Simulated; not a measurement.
# SrH3Pd: varying the input

Aim: change settings of a sound input for SrH3Pd at random, sound and unsound, see how each run ends, and step back from each failure until it runs.

Computed with an electronic-structure code (DFT PBE, scalar-relativistic, plane waves, PAW for the reference; the trials change it, as their inputs show, unless a step's input says otherwise).

11 further runs of the same task are left out: 3 that didn't finish, 8 set aside as unsound or not needed.

### 1 Starting point

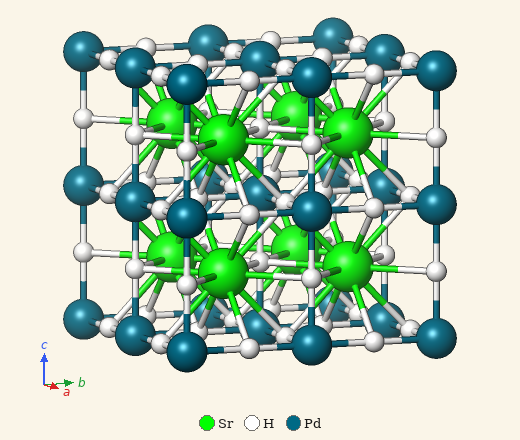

The starting structure, seen slightly off an axis (strontium green, hydrogen white, palladium blue). 2×2×2 cells are drawn. Atoms on the faces are drawn again on the opposite ones.

Coordinates:

```cif
data_structure
_symmetry_space_group_name_H-M 'Pm-3m'
_symmetry_Int_Tables_number 221
_cell_length_a 3.8282
_cell_length_b 3.8282
_cell_length_c 3.8282
_cell_angle_alpha 90.000
_cell_angle_beta 90.000
_cell_angle_gamma 90.000
_cell_volume 56.10
loop_
_atom_site_label
_atom_site_type_symbol
_atom_site_symmetry_multiplicity
_atom_site_Wyckoff_symbol
_atom_site_fract_x
_atom_site_fract_y
_atom_site_fract_z
_atom_site_occupancy
Sr1 Sr 1 b 0.50000 0.50000 0.50000 1
H1 H 3 d 0.50000 0.00000 0.00000 1
Pd1 Pd 1 a 0.00000 0.00000 0.00000 1
```

The structure comes from the Materials Project (structure only); it is used as listed.

### 2 The reference input

input.yaml reads:

```yaml
crystal:
  lattice:
    - [3.82819304, 0.0, 0.0]
    - [0.0, 3.82819304, 0.0]
    - [0.0, 0.0, 3.82819304]
  atoms:
    - { symbol: Sr, position: [0.5, 0.5, 0.5] }
    - { symbol: H, position: [0.5, 0.0, 0.0] }
    - { symbol: H, position: [0.0, 0.5, 0.0] }
    - { symbol: H, position: [0.0, 0.0, 0.5] }
    - { symbol: Pd, position: [0.0, 0.0, 0.0] }
basis:
  ecutwfc: 420
kpoints:
  mp_grid: { grid: [4, 4, 4] }
hamiltonian:
  xc: pbe
scf:
  occupations: { method: gaussian, width: 0.1 }
output:
  forces: true
  stress: true
  eigenvalues: true
```

Its results, from an earlier run: -2113.4018 eV/atom at zero smearing, pressure 2.04 GPa, largest force 0.000 eV/Å, no gap on the mesh, in 7 SCF cycles and 3 s.

Settings here are deliberately varied, not converged. Energies are extrapolated to zero smearing. Many trials also carry a cap on SCF cycles, which stays when other changes are undone.

### 3 Trial 1

input.yaml, as its differences from that of step 2:

```diff
@@ -14,7 +14,11 @@
 kpoints:
-  mp_grid: { grid: [4, 4, 4] }
+  mp_grid: { grid: [2, 2, 2] }
 hamiltonian:
-  xc: pbe
+  xc: revpbe
+  hubbard: { sites: [{ species: Pd, l: d, u: 5.7, j: 1.1 }] }
 scf:
   occupations: { method: gaussian, width: 0.1 }
+  n_extra_bands: 1
+  max_iter: 30
+  convergence: { dr2_threshold: "1e-8 eV" }
 output:
```

Launch:

```sh
> dft run input.yaml --threads 1 --pin off --max-ram 1331MiB --backend cpu --events-out ev --progress --plain --runs-dir out
```

Log, cut to the lines that bear on the results:

```text
Warning: output.stress: scf.convergence.dr2_threshold = 1e-8 eV is looser than the 5e-10 eV advised for a printed stress (1e-10 eV for each atom of the cell: 5). What an SCF threshold leaves in a stress goes as its square root, and in the free energy as the threshold itself, and one [...]
Warning: RAYON_NUM_THREADS=1 ignored (pool sized by the plan → 1); use --threads N
Sr: projections on atomic orbitals take those of the free atom [Ar 3d10] 4s2 4p6 5s2, of charge +0.00 (hamiltonian.pseudopotentials.projection_atoms); the dataset's partial waves leave at most 2.8e-6 of an orbital's norm unspanned inside its sphere
H: projections on atomic orbitals take those of the free atom 1s1, of charge +0.00 (hamiltonian.pseudopotentials.projection_atoms); the dataset's partial waves leave at most 1.2e-11 of an orbital's norm unspanned inside its sphere
Pd: projections on atomic orbitals take those of the free atom [Ar 3d10] 4s2 4p6 4d10, of charge +0.00 (hamiltonian.pseudopotentials.projection_atoms); the dataset's partial waves leave at most 1.0e-5 of an orbital's norm unspanned inside its sphere
scf.n_extra_bands = 1 over 16 filled bands (N_el = 31.0): the run solves 17 bands
[...]
Pseudopotentials: kind: paw
Pseudopotential: Sr, paw, valence charge 10, recommended cutoff 420 eV (normal), Sr.paw
Pseudopotential: H, paw, valence charge 1, recommended cutoff 420 eV (normal), H.paw
Pseudopotential: Pd, paw, valence charge 18, recommended cutoff 420 eV (normal), Pd.paw
Functional definition: revPBE
[...]
Crystal: 5 atoms, lattice volume = 56.102 Å³
Basis set: ecut = 420 eV, 1045 PW (Γ), exchange–correlation on 54×54×54 points (8 copies of the dense FFT grid, shifted against one another)
Bands: 17, of which v1, the nominal top of the filled ones, is band 16 counted from 1 (15 counted from 0)
Symmetry: 48 space group operations
Space group: Pm-3m (ITA 221), of the structure as read, at distance tolerance 3.8e-5 Å
k-points: 4 of 8
[...]
SCF iter   1: F=—  HF=-10585.468905 eV  |F-HF|=—  |Δ(HF+E_count)|=         —  Δρ=2.24e-1  dr2=4.37e1  ethr=3.10e-3  ⟨swp⟩=7.0  Hψ=353  notcnv=0
[...]
SCF iter  10: F=-10577.308034 eV  HF=-10577.308034 eV  |F-HF|=3.60e-10  |Δ(HF+E_count)|=   2.30e-8  Δρ=9.66e-7  dr2=3.03e-10  ethr=3.23e-11  ⟨swp⟩=6.2  Hψ=337  notcnv=0
[...]
SCF converged after 10 iterations
Free energy (F): -10577.308034 eV
[...]
E sigma→0 (E₀):  -10577.299810 eV
Entropy (-TS):   -0.016448 eV (-3.290 meV/atom)
Fermi energy:    12.716001 eV
[...]
--- DFT+U+J on-site energies (Liechtenstein; fll double counting; per corrected site; eV) ---
  site 4 (l=d): U=5.7000  J=1.1000  Tr N=9.4907  E_int=211.172757  E_dc=210.109106  E_U=1.063651
--- Forces (eV/Å), atoms counted from 1 ---
  atom   1  Sr    -0.00000000     0.00000000     0.00000000
  atom   2  H     -0.00000000    -0.00000000     0.00000000
  atom   3  H     -0.00000000     0.00000000    -0.00000000
  atom   4  H     -0.00000000     0.00000000     0.00000000
  atom   5  Pd     0.00000000    -0.00000000    -0.00000000
[...]
--- Stress (GPa, compression-positive) ---
        1.337970       0.000000      -0.000000
        0.000000       1.337970       0.000000
        0.000000       0.000000       1.337970
  P = ⅓ Tr σ = 1.3380 GPa (13.380 kbar)
--- Band table (eV) ---
  k-point 0: bands = ["-72.8180", "-38.5741", "-38.5741", "-38.5741", "-24.4017", "-6.3122", "-6.3122", "-6.3122", "2.8424", "3.9814", "3.9814", "6.7236", "6.7236", "6.7236", "12.7870", "12.7870", "16.2270"]
[...]
Occupation matrices written to <dir>
```

Run time: 4.8 s. Hardware: 1 thread of an x86-64 CPU, shared host; peak memory 0.3 GiB.

The run converges in 10 SCF iterations on 4 irreducible k-points: pressure 1.34 GPa, no gap on the mesh. It warns that the count of filled bands differs between k-points; that the typed SCF threshold is loose for the stress. Under a U the state reached may not be the lowest.

### 4 Trial 2

input.yaml, as its differences from that of step 2:

```diff
@@ -14,3 +14,3 @@
 kpoints:
-  mp_grid: { grid: [4, 4, 4] }
+  mp_grid: { kspacing: -0.2 }
 hamiltonian:
@@ -19,2 +19,3 @@
   occupations: { method: gaussian, width: 0.1 }
+  max_iter: 99
 output:
```

Launch:

```sh
> dft run input.yaml --threads 1 --pin off --max-ram 1331MiB --backend cpu --events-out ev --progress --plain --runs-dir out
```

Log:

```text
Error: invalid value for `kpoints.mp_grid.kspacing`: must be finite and > 0; got -0.2 Å⁻¹
```

It took 0.23 s on 1 thread, shared host; peak memory 0.08 GiB.

The program refuses the input.

With the k-points set back no drawn change is left, and the reference run shows that this converges.

### 5 Trial 3

input.yaml reads:

```yaml
crystal:
  lattice:
    - [4.3229610914, 0.0, 0.0]
    - [0.0, 4.3229610914, 0.0]
    - [0.0, 0.0, 4.3229610914]
  atoms:
    - { symbol: Sr, position: [0.5, 0.5, 0.5] }
    - { symbol: H, position: [0.5, 0.0, 0.0] }
    - { symbol: H, position: [0.0, 0.5, 0.0] }
    - { symbol: H, position: [0.0, 0.0, 0.5] }
    - { symbol: Pd, position: [0.0, 0.0, 0.0], spin: 4.0 }
basis:
  ecutwfc: 420
kpoints:
  mp_grid: { grid: [1, 1, 1], shift: [0.5, 0.5, 0.5] }
hamiltonian:
  xc: pbe
scf:
  occupations: { method: gaussian, width: 0.1 }
  lower_state_search: "off"
output:
  forces: true
  stress: true
  eigenvalues: true
  populations: true
magnetization:
  spin_polarized: true
  magnetic_field: 1
```

Launch:

```sh
> dft run input.yaml --threads 1 --pin off --max-ram 1331MiB --backend cpu --events-out ev --progress --plain --runs-dir out
```

Log, cut to the lines that bear on the results:

```text
[...]
SCF converged after 12 iterations
Magnetization: 1.0000 μB (16.0000 up, 15.0000 down)
Absolute magnetization: 1.0606 μB (∫|ρ↑−ρ↓|, with the PAW one-centre terms)
Spin contamination: 0.0013 ħ² per cell (⟨S²⟩ above its minimum at these occupations)
Per-site moments (μB) at R_I (Å): [(-0.004475693080382021, 1.260927979795497), (0.011655988864084563, 0.89161072510125), (0.011655988864084423, 0.89161072510125), (0.011655988864084608, 0.89161072510125), (0.8181418370303272, 0.89161072510125)]
Free energy (F): -10564.035907 eV
[...]
E sigma→0 (E₀):  -10564.007696 eV
Entropy (-TS):   -0.056422 eV (-11.284 meV/atom)
Fermi energy:    3.878151 eV
[...]
--- Forces (eV/Å), atoms counted from 1 ---
  atom   1  Sr     0.00000000     0.00000000     0.00000000
  atom   2  H      0.00000000     0.00000000    -0.00000000
  atom   3  H     -0.00000000    -0.00000000     0.00000000
  atom   4  H     -0.00000000    -0.00000000     0.00000000
  atom   5  Pd    -0.00000000    -0.00000000     0.00000000
[...]
--- Stress (GPa, compression-positive) ---
      -15.645806      -0.000000       0.000000
       -0.000000     -15.645806       0.000000
        0.000000       0.000000     -15.645806
  P = ⅓ Tr σ = -15.6458 GPa (-156.458 kbar)
--- Band table (eV) ---
  k-point 0 ↑: bands = ["-79.3587", "-45.0670", "-45.0670", "-45.0670", "-29.3256", "-11.2895", "-11.2895", "-11.2895", "2.7241", "2.7241", "2.8969", "2.8969", "2.8969", "3.5185", "3.5185", "3.5185", "6.9515", "11.1780", "11.1780", "11.1780", "12.5033", "12.5033", "12.5033"]
[...]
--- Löwdin populations: 5 sites ---
  site symbol       q [e]    m [muB]
     0     Sr      7.9997    -0.0000
     1      H      1.8574    -0.0001
     2      H      1.8574    -0.0001
     3      H      1.8574    -0.0001
     4     Pd     16.9868     0.9970
  spilling = 0.014238 (of n_electrons = 31.000000)
```

Wall time 3.5 s (1 thread of an x86-64 CPU, shared host); peak memory 0.3 GiB.

The run converges in 12 SCF iterations on 1 irreducible k-points: pressure -15.65 GPa, no gap on the mesh, cell moment 1.00 μB.

### 6 Trial 4

input.yaml, as its differences from that of step 2:

```diff
@@ -16,5 +16,6 @@
 hamiltonian:
-  xc: pbe
+  xc: pw92
 scf:
   occupations: { method: gaussian, width: 0.1 }
+  convergence: { dr2_threshold: "1e-6 eV" }
 output:
```

Launch:

```sh
> dft run input.yaml --threads 1 --pin off --max-ram 1331MiB --backend cpu --events-out ev --progress --plain --runs-dir out
```

Log, cut to the lines that bear on the results:

```text
Warning: scf.convergence.dr2_threshold = 1e-6 eV is looser than this run's default, which is 1e-7 eV or tighter. The error in the forces grows as the threshold's square root, so leave the key out unless less accurate forces are enough
Warning: output.stress: scf.convergence.dr2_threshold = 1e-6 eV is looser than the 5e-10 eV advised for a printed stress (1e-10 eV for each atom of the cell: 5). What an SCF threshold leaves in a stress goes as its square root, and in the free energy as the threshold itself, and one [...]
Warning: RAYON_NUM_THREADS=1 ignored (pool sized by the plan → 1); use --threads N
[...]
Pseudopotentials: kind: paw
Pseudopotential: Sr, paw, valence charge 10, recommended cutoff 420 eV (normal), Sr.paw
Pseudopotential: H, paw, valence charge 1, recommended cutoff 420 eV (normal), H.paw
Pseudopotential: Pd, paw, valence charge 18, recommended cutoff 420 eV (normal), Pd.paw
Functional definition: SPW92
[...]
Crystal: 5 atoms, lattice volume = 56.102 Å³
Basis set: ecut = 420 eV, 1045 PW (Γ)
Bands: 21, of which v1, the nominal top of the filled ones, is band 16 counted from 1 (15 counted from 0)
[...]
k-points: 10 of 64
[...]
SCF iter   1: F=—  HF=-10338.647097 eV  |F-HF|=—  |Δ(HF+E_count)|=         —  Δρ=1.26e-2  dr2=9.88e-2  ethr=1.77e-3  ⟨swp⟩=6.4  Hψ=1139  notcnv=0
[...]
SCF iter   7: F=-10338.617826 eV  HF=-10338.617826 eV  |F-HF|=5.87e-8  |Δ(HF+E_count)|=   7.51e-7  Δρ=7.35e-6  dr2=6.76e-8  ethr=3.23e-9  ⟨swp⟩=7.7  Hψ=979  notcnv=0
[...]
SCF converged after 7 iterations
Free energy (F): -10338.617826 eV
[...]
E sigma→0 (E₀):  -10338.612415 eV
Entropy (-TS):   -0.010821 eV (-2.164 meV/atom)
Fermi energy:    10.972489 eV
[...]
--- Forces (eV/Å), atoms counted from 1 ---
  atom   1  Sr    -0.00000000    -0.00000000    -0.00000000
  atom   2  H      0.00000000    -0.00000000    -0.00000000
  atom   3  H      0.00000000     0.00000000     0.00000000
  atom   4  H      0.00000000     0.00000000     0.00000000
  atom   5  Pd    -0.00000000     0.00000000     0.00000000
[...]
--- Stress (GPa, compression-positive) ---
       -4.113611      -0.000000       0.000000
        0.000000      -4.113611       0.000000
        0.000000       0.000000      -4.113611
  P = ⅓ Tr σ = -4.1136 GPa (-41.136 kbar)
--- Band table (eV; the first three rows and the last of 10) ---
  k-point 0: bands = ["-73.7392", "-39.5406", "-39.5406", "-39.5406", "-24.2732", "-6.2300", "-6.2300", "-6.2300", "2.3983", "4.5584", "4.5584", "7.9889", "7.9889", "7.9889", "12.5753", "12.5753", "15.6273", "15.6273", "15.6273", "16.8556"]
[...]
```

It took 2.9 s on 1 thread of an x86-64 CPU, shared host; peak memory 0.3 GiB.

The run converges in 7 SCF iterations on 10 irreducible k-points: pressure -4.11 GPa, no gap on the mesh. It warns that the SCF threshold is loose for the forces; that the typed SCF threshold is loose for the stress.

[end of part 1 of 2]
